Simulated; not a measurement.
System: substitution (removed W, added Ta) in WS₂.

Starting cell:
```
CELL_PARAMETERS angstrom
1.59390 0.92020 7.47440
-1.59390 0.92020 7.47440
0.00000 -1.84040 7.47440
ATOMIC_POSITIONS crystal
W 0.00070 0.00070 0.00070
S 0.40410 0.40410 0.40410
S 0.26390 0.26390 0.26390
```

How it was computed, with an electronic-structure code: charge states of a point defect in a periodic supercell, each relaxed, energies over the elements' standard states with the Fermi level at the host's valence band top, point-charge and potential alignment terms added, no band filling term, levels over that top; plane waves with PAW datasets; energies extrapolated to zero smearing. Level: PBE, allowed.

- host atoms in supercell: 48
- wave cutoff: 420 eV
- k mesh: 2×2×2
- occupations: Gaussian
- smearing width: 0.01 eV
- k shift: (0.5, 0.5, 0.5) (mesh steps)
- start displacement: 0 Å
- defect kind: substitution
- removed element: W
- added element: Ta
- defect place: (0.0007, 0.0007, 0.0007) (fraction of the host cell vector)
- host gap: 1.635 eV
- static dielectric xx yy zz: (11.59, 11.59, 3.21)

Predict the formation energy of each charge state against the Fermi level.

The stable charge changes at 0.15 eV (0/−1) above the valence band top. Of the charges run, the lowest is 0 at the valence band top, −1 at mid-gap and −1 at the conduction band bottom, 1.64 eV higher. With the Fermi level at mid-gap the formation energy is −1.1 eV against the elements' standard states.

```csv
charge,formation energy with the Fermi level at the valence band top (eV)
+1,-0.14
0,-0.47
-1,-0.32
```

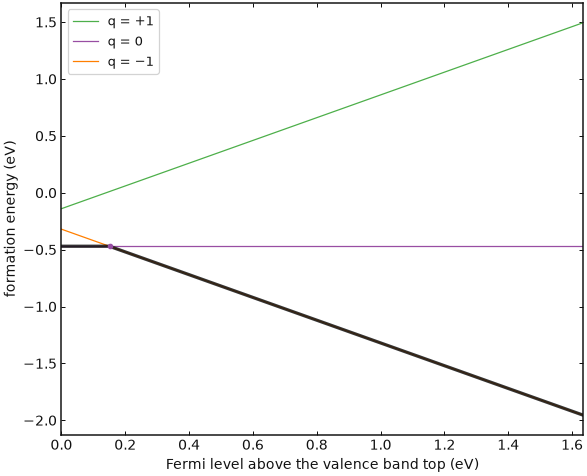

The thick line follows the lowest charge state; the axis spans the host's computed gap.

Keep in mind: a crossing between the sampled k points may be missed; charged cell in a neutralising background; coarse k mesh; small supercell; symmetry that the supercell leaves at the site kept.

Wall time of the runs with 48 atoms in the input: PBE single point, 14 s; PBE relaxation (3 runs), 47 s to 3.5 min each. They ran on 4 threads of Intel Xeon Platinum 8559C (Emerald Rapids). Launch command: `dft run input.yaml --threads 4 --pin off --max-ram 6144MiB --backend cpu --events-out ev --progress --plain --runs-dir out`. The times give a sense of scale, and aren't a controlled comparison. The machines were shared with other jobs. The program was a development build.
